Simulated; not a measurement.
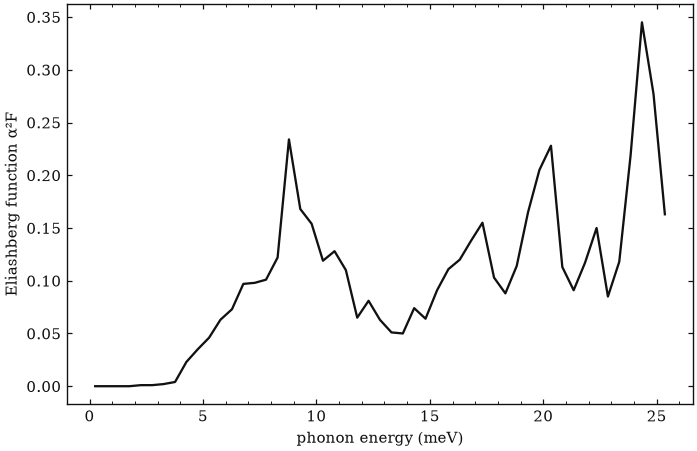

Method: plane-wave density functional theory, PAW datasets, Methfessel-Paxton smearing 0.2 eV: Eliashberg function alpha2F from a displaced supercell, averaged over each step of the axis. Level: PBE, no spin polarisation.

- PAW set: soft_2
- wave cutoff: 420 eV
- k mesh: 14×14×14
- supercell: (2, 2, 2)
- fine mesh: 28×28×28

Cell as given: a = 6.050 Å, b = 6.050 Å, c = 6.050 Å, α = 149.03°, β = 149.03°, γ = 44.37°; 3 atoms.

Figure. Eliashberg function α²F against phonon energy for Zr₂Cu, space group I4/mmm (No. 139).

The strongest peak lies near 24.4 meV, with others near 8.8, 17.3 and 20.3 meV; the spectrum ends near 25.6 meV.

Caveats: not converged in the fine mesh; small supercell, couplings not converged in it.

Input file:
```
crystal:
  lattice:
    - [-1.6153661401, 1.6153661401, 5.602265764]
    - [1.6153661401, -1.6153661401, 5.602265764]
    - [1.6153661401, 1.6153661401, -5.602265764]
  atoms:
    - { symbol: Zr, position: [0.3458047121, 0.3458047121, 0.0] }
    - { symbol: Zr, position: [0.6541952879, 0.6541952879, 0.0] }
    - { symbol: Cu, position: [0.0, 0.0, 0.0] }
basis:
  ecutwfc: 420
  ecutrho_ratio: 4
kpoints:
  mp_grid: { grid: [14, 14, 14] }
hamiltonian:
  xc: pbe
scf:
  occupations: { method: methfessel_paxton, width: 0.2 }
output: {}
phonons:
  supercell: [2, 2, 2]
  qpath:
    path:
      - [[0.0, 0.0, 0.0], [0.0, 0.0, 0.5], [0.25, 0.25, 0.25], [0.0, 0.5, 0.0], [0.0, 0.0, 0.0], [0.5, 0.5, -0.5], [0.27078522, 0.72921478, -0.27078522]]
      - [[-0.27078522, 0.27078522, 0.27078522], [0.0, 0.0, 0.0]]
      - [[0.0, 0.0, 0.5], [-0.04157043, 0.04157043, 0.5]]
      - [[0.5, 0.5, -0.04157043], [0.5, 0.5, -0.5]]
    npoints: 6
  electrical_resistivity: { mesh: [28, 28, 28], temperatures: [50, 100, 200, 300, 500] }
  superconductivity: { mesh: [28, 28, 28], eliashberg_equations: false }
```

Launched with:
```bash
dft run input.yaml --threads 8 --pin off --max-ram 15360MiB --backend cpu --events-out ev --progress --plain --runs-dir out
```

Cost: the PBE phonon run behind this took 27 min of wall time on 8 threads of Intel Xeon at 2.5 GHz (Skylake/Cascade Lake), with a peak memory of 10 GiB. The host was shared with other jobs. The program was a development build.
